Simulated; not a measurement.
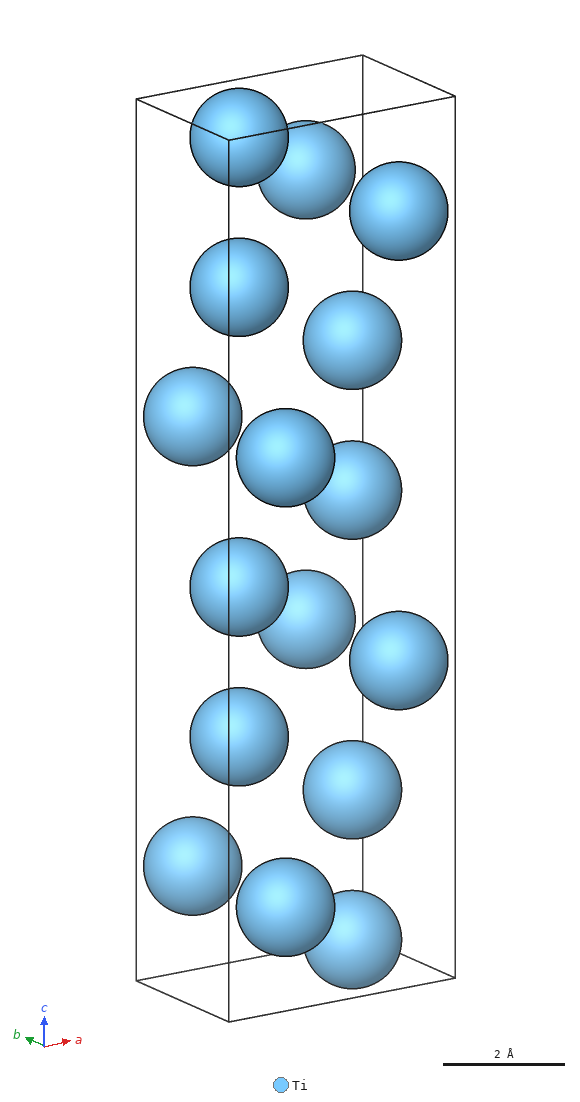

Crystal structure, spheres-only style, seen from a general direction. The conventional unit cell is outlined; an atom on or near a face, edge or corner is repeated at each equivalent position.

Ti, space group Pmma (No. 51), a = 4.52 Å, b = 2.80 Å, c = 15.34 Å, α = 90.00°, β = 90.00°, γ = 90.00°.

The numbers come from an electronic-structure code, DFT PBEsol, scalar-relativistic, plane waves, PAW, using E_cut = 420 eV, k-points about 0.14 Å⁻¹ apart, Gaussian smearing of 0.15 eV, no spin polarisation.

Does it come out as a metal, or with a gap?

Answer. No gap: in this calculation bands cross the Fermi level.

What is the pressure at this volume?

Answer. The computed pressure is 2.9 GPa (compressed: it would expand). The stress isn't hydrostatic: its largest component is 4.4 GPa in size.

The structure was taken from a structure listed in the Materials Project. The crystal was then opened or pressed together across a cut. It was run through an electronic-structure code as a DFT input.

At this level of theory the cell isn't at rest (force components up to 1.2 eV/Å), so its distances can differ from those at equilibrium, the more so the softer the solid.

Run time: the PBEsol single point behind this (12 atoms in its input) took 72 s of wall time on 2 threads of Arm Neoverse V1, with a peak memory of 1.4 GiB. Launch command: `dft run input.yaml --threads 2 --pin off --max-ram 5120MiB --backend cpu --events-out ev --progress --plain --runs-dir out`. The host was shared, so the time is rough. The program was a development build.
